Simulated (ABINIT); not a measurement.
ZrB: geometry relaxation (part 1 of 3)

System: ZrB (Fm-3m, 2 atoms in the cell).
Method: Kohn-Sham DFT of a periodic cell, PBE with D2, JTH PAW PBE v2.0, no spin polarisation (ABINIT 10.8.3).

The structure derives from an entry of the Crystallography Open Database.

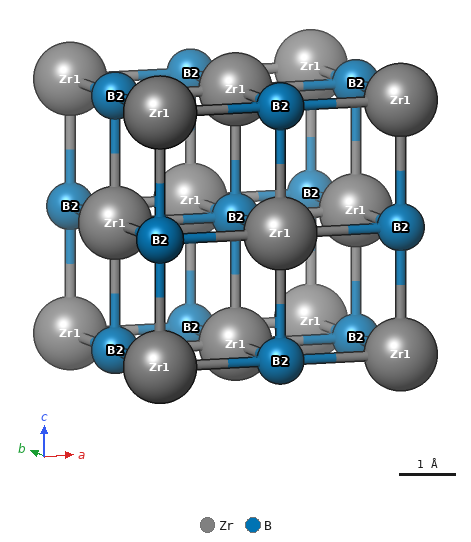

The structure as given in the input (ball-and-stick view of the cell 4 times as large as that of the calculation, set on its symmetry axes, seen slightly off an axis; atoms are numbered from 1 in the order of the input). An atom can appear more than once, as a periodic image. Near neighbours in the periodic cell (some may lie outside the picture): Zr has 6 B at 2.33 Å; B has 6 Zr at 2.33 Å.

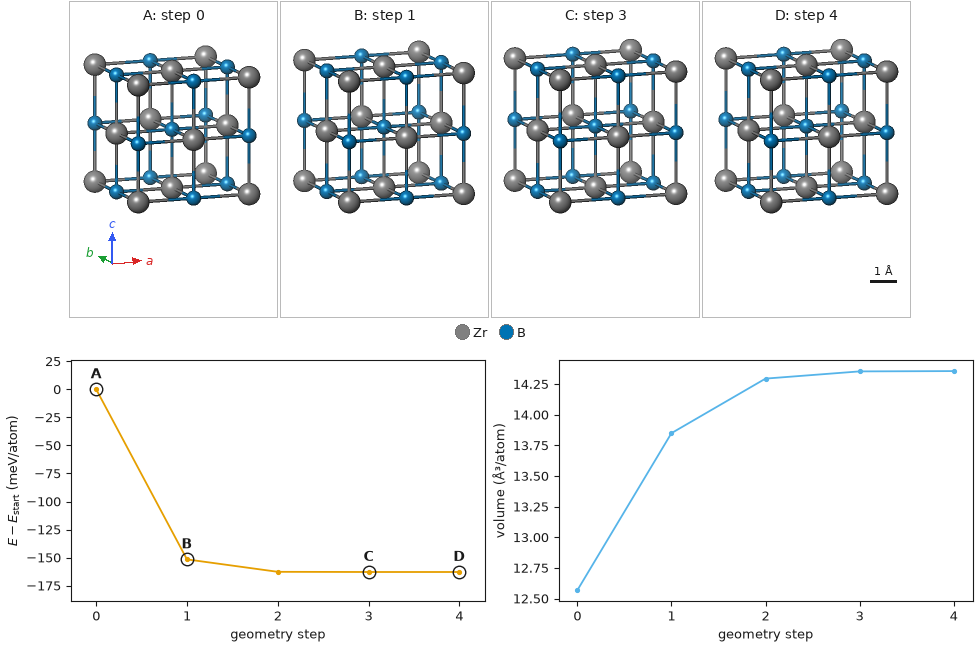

Frames of the relaxation (ball-and-stick view of the cell 4 times as large as that of the calculation, set on its symmetry axes, seen slightly off an axis) above the curves, on which the letters mark them (steps are counted from 0).

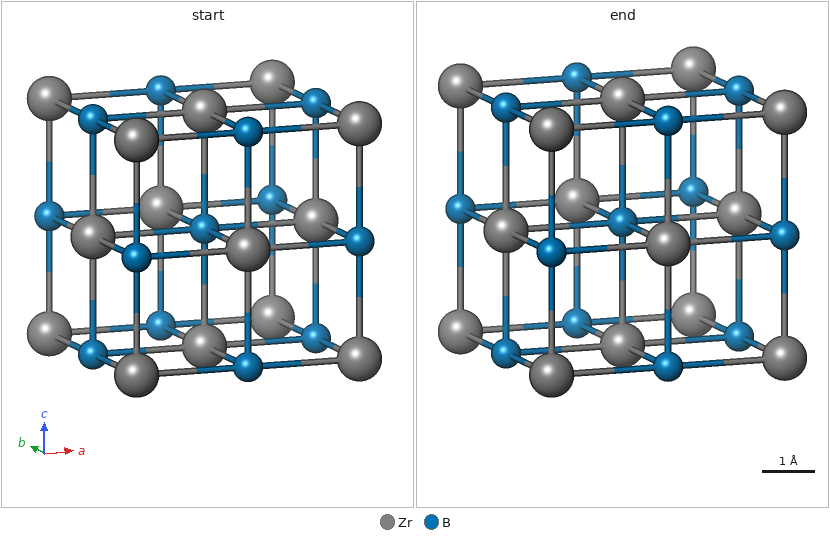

Before (left) and after (right) the relaxation, at one scale (ball-and-stick view of the cell 4 times as large as that of the calculation, set on its symmetry axes, seen slightly off an axis). The atoms keep their places relative to the cell (all moves are under 0.005 Å). The volume changes by +14.2 %, with a = b = c 4.650 → 4.861 Å (+4.5 %). Distances before and after: Zr1–B2 2.325 → 2.430 Å. The space group stays Fm-3m (No. 225). After 4 geometry steps the energy has fallen by 163 meV per atom. All forces vanish by symmetry, so only the cell relaxes. (Atoms are counted from 1 in the order of the input.)

The input and output of the run follow.

The input:
```
pp_dirpath "./"
pseudos "Zr.GGA_PBE-JTH.xml, B.GGA_PBE-JTH.xml"

acell 3*1.0 Angstrom
rprim
     0.0000000000     2.3250000000     2.3250000000
     2.3250000000     0.0000000000     2.3250000000
     2.3250000000     2.3250000000     0.0000000000
ntypat 2
znucl 40 5
natom 2
typat 1 2
chkprim 0
chksymtnons 0
tolsym 1.0e-6
xred
            0.0            0.0            0.0
            1/2            1/2            1/2

ecut 17.0
pawecutdg 34.0
pawxcdev 0
ecutsm 0.5

kptopt 1
ngkpt 8 8 8
nshiftk 1
shiftk 0.0 0.0 0.0

ixc 11
vdw_xc 5

nband 12
occopt 3
tsmear 0.00183747

nstep 80
tolvrs 1.0e-10

iomode 3
prteig 0
prtebands 0
prtwf 0
prtden 0

ionmov 2
optcell 2
ntime 50
tolmxf 2.0e-5
dilatmx 1.08
```

Command:
```bash
abinit run.abi > log 2>&1
```

Log:
```
.Version 10.8.3 of ABINIT
 Symmetries : space group Fm -3 m (#225); Bravais cF (face-center cubic)
================================================================================
 Values of the parameters that define the memory need of the present run
     intxc =       0    ionmov =       2      iscf =      17    lmnmax =      18
     lnmax =       6     mgfft =      27  mpssoang =       3    mqgrid =    3001
     natom =       2  nloc_mem =       2    nspden =       1   nspinor =       1
    nsppol =       1      nsym =      48    n1xccc =       1    ntypat =       2
    occopt =       3   xclevel =       2
       mpw =         724          nfft =       19683          nkpt =          29
 PAW method is used; the additional fine FFT grid is defined by:
   mgfftf=        36    nfftf =     46656
================================================================================
================================================================================

--------------------------------------------------------------------------------
------------- Echo of variables that govern the present computation ------------
--------------------------------------------------------------------------------
 -outvars: echo values of preprocessed input variables --------
            acell      1.8897261259E+00  1.8897261259E+00  1.8897261259E+00 Bohr
              amu      9.12240000E+01  1.08110000E+01
          chkprim           0
      chksymtnons           0
          dilatmx      1.08000000E+00
             ecut      1.70000000E+01 Hartree
           ecutsm      5.00000000E-01 Hartree
           ionmov           2
              ixc          11
         kptrlatt        8    0    0      0    8    0      0    0    8
          kptrlen      4.97080595E+01
            natom           2
            nband          12
            ngfft          27      27      27
          ngfftdg          36      36      36
             nkpt          29
            nstep          80
             nsym          48
            ntime          50
           ntypat           2
           occopt           3
          optcell           2
        pawecutdg      3.40000000E+01 Hartree
         pawxcdev           0
           prtden           0
        prtebands           0
           prteig           0
            prtwf           0
            rprim      0.0000000000E+00  2.3250000000E+00  2.3250000000E+00
                       2.3250000000E+00  0.0000000000E+00  2.3250000000E+00
                       2.3250000000E+00  2.3250000000E+00  0.0000000000E+00
          spgroup         225
           tolmxf      2.00000000E-05
           tolsym      1.00000000E-06
           tolvrs      1.00000000E-10
           tsmear      1.83747000E-03 Hartree
            typat      1  2
           useylm           1
           vdw_xc           5
           xangst      0.0000000000E+00  0.0000000000E+00  0.0000000000E+00
                       2.3250000000E+00  2.3250000000E+00  2.3250000000E+00
            xcart      0.0000000000E+00  0.0000000000E+00  0.0000000000E+00
                       4.3936132427E+00  4.3936132427E+00  4.3936132427E+00
             xred      0.0000000000E+00  0.0000000000E+00  0.0000000000E+00
                       5.0000000000E-01  5.0000000000E-01  5.0000000000E-01
            znucl       40.00000    5.00000

================================================================================

 chkinp: Checking input parameters for consistency.

================================================================================
== DATASET  1 ==================================================================

--- !DatasetInfo
iteration_state: {dtset: 1, }
dimensions: {natom: 2, nkpt: 29, mband: 12, nsppol: 1, nspinor: 1, nspden: 1, mpw: 724, }
cutoff_energies: {ecut:  17.0, pawecutdg:  34.0, }
electrons: {nelect:   1.50000000E+01, charge:   0.00000000E+00, occopt:   3.00000000E+00, tsmear:   1.83747000E-03, }
meta: {optdriver: 0, ionmov: 2, optcell: 2, iscf: 17, paral_kgb: 0, }
...

 Exchange-correlation functional for the present dataset will be:
  GGA: Perdew-Burke-Ernzerhof functional - ixc=11
  J.P.Perdew, K.Burke, M.Ernzerhof, PRL 77, 3865 (1996)

 Real(R)+Recip(G) space primitive vectors, cartesian coordinates (Bohr,Bohr^-1):
 R(1)=  0.0000000  4.3936132  4.3936132  G(1)= -0.1138016  0.1138016  0.1138016
 R(2)=  4.3936132  0.0000000  4.3936132  G(2)=  0.1138016 -0.1138016  0.1138016
 R(3)=  4.3936132  4.3936132  0.0000000  G(3)=  0.1138016  0.1138016 -0.1138016
 Unit cell volume ucvol=  1.6962719E+02 bohr^3
 Angles (23,13,12)=  6.00000000E+01  6.00000000E+01  6.00000000E+01 degrees

 Coarse grid specifications (used for wave-functions):

 getcut: wavevector=  0.0000  0.0000  0.0000  ngfft=  27  27  27
         ecut(hartree)=     19.829   => boxcut(ratio)=   2.09057

 Fine grid specifications (used for densities):

 getcut: wavevector=  0.0000  0.0000  0.0000  ngfft=  36  36  36
         ecut(hartree)=     39.658   => boxcut(ratio)=   2.04380

--- Pseudopotential description ------------------------------------------------
- pspini: atom type   1  psp file is ./Zr.GGA_PBE-JTH.xml
 Pseudopotential format is: paw10
 basis_size (lnmax)=  6 (lmn_size= 18), orbitals=   0   0   1   1   2   2
 Spheres core radius: rc_sph= 2.22030268
 Shapefunction is BESSEL type: shapef(r,l)=aa(1,l)*jl(q(1,l)*r)+aa(2,l)*jl(q(2,l)*r)
 Radius for shape functions =  2.22030268
 Compensation charge density is not taken into account in XC energy/potential

- pspini: atom type   2  psp file is ./B.GGA_PBE-JTH.xml
 Pseudopotential format is: paw10
 basis_size (lnmax)=  4 (lmn_size=  8), orbitals=   0   0   1   1
 Spheres core radius: rc_sph= 1.70616958
 Shapefunction is SIN type: shapef(r)=[sin(pi*r/rshp)/(pi*r/rshp)]**2
 Radius for shape functions =  1.40269776
 Compensation charge density is not taken into account in XC energy/potential

   2.96918609E+02                                ecore*ucvol(ha*bohr**3)
--------------------------------------------------------------------------------

================================================================================

=== [ionmov= 2] Broyden-Fletcher-Goldfarb-Shanno method (forces)
================================================================================

--- Iteration: ( 1/50) Internal Cycle: (1/1)
--------------------------------------------------------------------------------

---SELF-CONSISTENT-FIELD CONVERGENCE--------------------------------------------

--- !BeginCycle
iteration_state: {dtset: 1, itime: 1, icycle: 1, }
solver: {iscf: 17, nstep: 80, nline: 4, wfoptalg: 10, }
tolerances: {tolvrs: 1.00E-10, }
...

     iter   Etot(hartree)      deltaE(h)  residm     nres2
 ETOT  1  -50.383954832641    -5.038E+01 2.961E-01 1.368E+01
 ETOT  2  -50.424054186160    -4.010E-02 6.165E-03 1.123E+00
 ETOT  3  -50.423936293133     1.179E-04 3.300E-04 2.015E-01
 ETOT  4  -50.424015856408    -7.956E-05 1.522E-04 3.034E-03
 ETOT  5  -50.424021175589    -5.319E-06 6.317E-05 2.971E-04
 ETOT  6  -50.424021683967    -5.084E-07 2.494E-05 7.745E-06
 ETOT  7  -50.424021654088     2.988E-08 3.517E-05 4.132E-08
 ETOT  8  -50.424021654707    -6.184E-10 1.345E-05 1.317E-08
 ETOT  9  -50.424021654665     4.137E-11 1.966E-05 2.611E-09
 ETOT 10  -50.424021654660     5.095E-12 7.311E-06 2.340E-11

 At SCF step   10       nres2   =  2.34E-11 < tolvrs=  1.00E-10 =>converged.

 Cartesian components of stress tensor (hartree/bohr^3)
  sigma(1 1)= -1.09672873E-03  sigma(3 2)=  0.00000000E+00
  sigma(2 2)= -1.09672873E-03  sigma(3 1)=  0.00000000E+00
  sigma(3 3)= -1.09672873E-03  sigma(2 1)=  0.00000000E+00

--- !ResultsGS
iteration_state: {dtset: 1, itime: 1, icycle: 1, }
comment   : Summary of ground state results
lattice_vectors:
- [  0.0000000,   4.3936132,   4.3936132, ]
- [  4.3936132,   0.0000000,   4.3936132, ]
- [  4.3936132,   4.3936132,   0.0000000, ]
lattice_lengths: [   6.21351,    6.21351,    6.21351, ]
lattice_angles: [ 60.000,  60.000,  60.000, ] # degrees, (23, 13, 12)
lattice_volume:   1.6962719E+02
convergence: {deltae:  5.095E-12, res2:  2.340E-11, residm:  7.311E-06, diffor: null, }
etotal    :  -5.04240217E+01
entropy   :   0.00000000E+00
fermie    :   4.13996805E-01
cartesian_stress_tensor: # hartree/bohr^3
- [ -1.09672873E-03,   0.00000000E+00,   0.00000000E+00, ]
- [  0.00000000E+00,  -1.09672873E-03,   0.00000000E+00, ]
- [  0.00000000E+00,   0.00000000E+00,  -1.09672873E-03, ]
pressure_GPa:   3.2267E+01
xred      :
- [  0.0000E+00,   0.0000E+00,   0.0000E+00, Zr]
- [  5.0000E-01,   5.0000E-01,   5.0000E-01,  B]
cartesian_forces: # hartree/bohr
- [ -0.00000000E+00,  -0.00000000E+00,  -0.00000000E+00, ]
- [ -0.00000000E+00,  -0.00000000E+00,  -0.00000000E+00, ]
force_length_stats: {min:   0.00000000E+00, max:   0.00000000E+00, mean:   0.00000000E+00, }
...

 Integrated electronic density in atomic spheres:
 ------------------------------------------------
 Atom  Sphere_radius  Integrated_density
    1        2.22030          9.19939402
    2        1.70617          1.81459061

---OUTPUT-----------------------------------------------------------------------

 Cartesian coordinates (xcart) [bohr]
  0.00000000000000E+00  0.00000000000000E+00  0.00000000000000E+00
  4.39361324273559E+00  4.39361324273559E+00  4.39361324273559E+00
 Reduced coordinates (xred)
  0.00000000000000E+00  0.00000000000000E+00  0.00000000000000E+00
  5.00000000000000E-01  5.00000000000000E-01  5.00000000000000E-01
 Cartesian forces (fcart) [Ha/bohr]; max,rms= 0.00000E+00 0.00000E+00 (free atoms)
 -0.00000000000000E+00 -0.00000000000000E+00 -0.00000000000000E+00
 -0.00000000000000E+00 -0.00000000000000E+00 -0.00000000000000E+00
 Gradient of E wrt nuclear positions in reduced coordinates (gred)
  0.00000000000000E+00  0.00000000000000E+00  0.00000000000000E+00
  0.00000000000000E+00  0.00000000000000E+00  0.00000000000000E+00
 Scale of Primitive Cell (acell) [bohr]
  1.88972612590778E+00  1.88972612590778E+00  1.88972612590778E+00
 Real space primitive translations (rprimd) [bohr]
  0.00000000000000E+00  4.39361324273559E+00  4.39361324273559E+00
  4.39361324273559E+00  0.00000000000000E+00  4.39361324273559E+00
  4.39361324273559E+00  4.39361324273559E+00  0.00000000000000E+00
 Unitary Cell Volume (ucvol) [Bohr^3]=  1.69627190628771E+02
 Angles (23,13,12)= [degrees]
  6.00000000000000E+01  6.00000000000000E+01  6.00000000000000E+01
 Lengths [Bohr]
  6.21350743569871E+00  6.21350743569871E+00  6.21350743569871E+00
 Stress tensor in cartesian coordinates (strten) [Ha/bohr^3]
 -1.09672873147017E-03  0.00000000000000E+00  0.00000000000000E+00
  0.00000000000000E+00 -1.09672873147016E-03  0.00000000000000E+00
  0.00000000000000E+00  0.00000000000000E+00 -1.09672873147017E-03
 Total energy (etotal) [Ha]= -5.04240216546604E+01

--- Iteration: ( 2/50) Internal Cycle: (1/1)
--------------------------------------------------------------------------------

---SELF-CONSISTENT-FIELD CONVERGENCE--------------------------------------------

--- !BeginCycle
iteration_state: {dtset: 1, itime: 2, icycle: 1, }
solver: {iscf: 17, nstep: 80, nline: 4, wfoptalg: 10, }
tolerances: {tolvrs: 1.00E-10, }
...

     iter   Etot(hartree)      deltaE(h)  residm     nres2
 ETOT  1  -50.468071001947    -5.047E+01 8.301E-03 9.721E+00
 ETOT  2  -50.435218074253     3.285E-02 1.906E-04 5.103E-01
 ETOT  3  -50.435143454921     7.462E-05 5.194E-05 6.331E-02
 ETOT  4  -50.435162400755    -1.895E-05 4.166E-05 1.528E-03
 ETOT  5  -50.435161460475     9.403E-07 4.431E-05 4.830E-05
 ETOT  6  -50.435161720080    -2.596E-07 1.712E-05 7.880E-06
 ETOT  7  -50.435161707444     1.264E-08 2.909E-06 6.287E-07
 ETOT  8  -50.435161707569    -1.248E-10 2.496E-06 2.349E-09
 ETOT  9  -50.435161707623    -5.388E-11 7.014E-07 7.168E-10
 ETOT 10  -50.435161707621     1.378E-12 6.430E-07 9.533E-11

 At SCF step   10       nres2   =  9.53E-11 < tolvrs=  1.00E-10 =>converged.

 Cartesian components of stress tensor (hartree/bohr^3)
  sigma(1 1)= -2.48508892E-04  sigma(3 2)=  0.00000000E+00
  sigma(2 2)= -2.48508892E-04  sigma(3 1)=  0.00000000E+00
  sigma(3 3)= -2.48508892E-04  sigma(2 1)=  0.00000000E+00

--- !ResultsGS
iteration_state: {dtset: 1, itime: 2, icycle: 1, }
comment   : Summary of ground state results
lattice_vectors:
- [  0.0000000,   4.5381713,   4.5381713, ]
- [  4.5381713,   0.0000000,   4.5381713, ]
- [  4.5381713,   4.5381713,   0.0000000, ]
lattice_lengths: [   6.41794,    6.41794,    6.41794, ]
lattice_angles: [ 60.000,  60.000,  60.000, ] # degrees, (23, 13, 12)
lattice_volume:   1.8692726E+02
convergence: {deltae:  1.378E-12, res2:  9.533E-11, residm:  6.430E-07, diffor: null, }
etotal    :  -5.04351617E+01
entropy   :   0.00000000E+00
fermie    :   3.70607919E-01
cartesian_stress_tensor: # hartree/bohr^3
- [ -2.48508892E-04,   0.00000000E+00,   0.00000000E+00, ]
- [  0.00000000E+00,  -2.48508892E-04,   0.00000000E+00, ]
- [  0.00000000E+00,   0.00000000E+00,  -2.48508892E-04, ]
pressure_GPa:   7.3114E+00
xred      :
- [  0.0000E+00,   0.0000E+00,   0.0000E+00, Zr]
- [  5.0000E-01,   5.0000E-01,   5.0000E-01,  B]
cartesian_forces: # hartree/bohr
- [ -0.00000000E+00,  -0.00000000E+00,  -0.00000000E+00, ]
- [ -0.00000000E+00,  -0.00000000E+00,  -0.00000000E+00, ]
force_length_stats: {min:   0.00000000E+00, max:   0.00000000E+00, mean:   0.00000000E+00, }
...

 Integrated electronic density in atomic spheres:
 ------------------------------------------------
 Atom  Sphere_radius  Integrated_density
    1        2.22030          9.09594481
    2        1.70617          1.74030957

---OUTPUT-----------------------------------------------------------------------
```

Time and hardware: the PBE+D2 cell relaxation behind this (2 atoms in its input) took 40 s of wall time on one thread of Arm Neoverse V1. The host was shared with other jobs, which can slow a run.
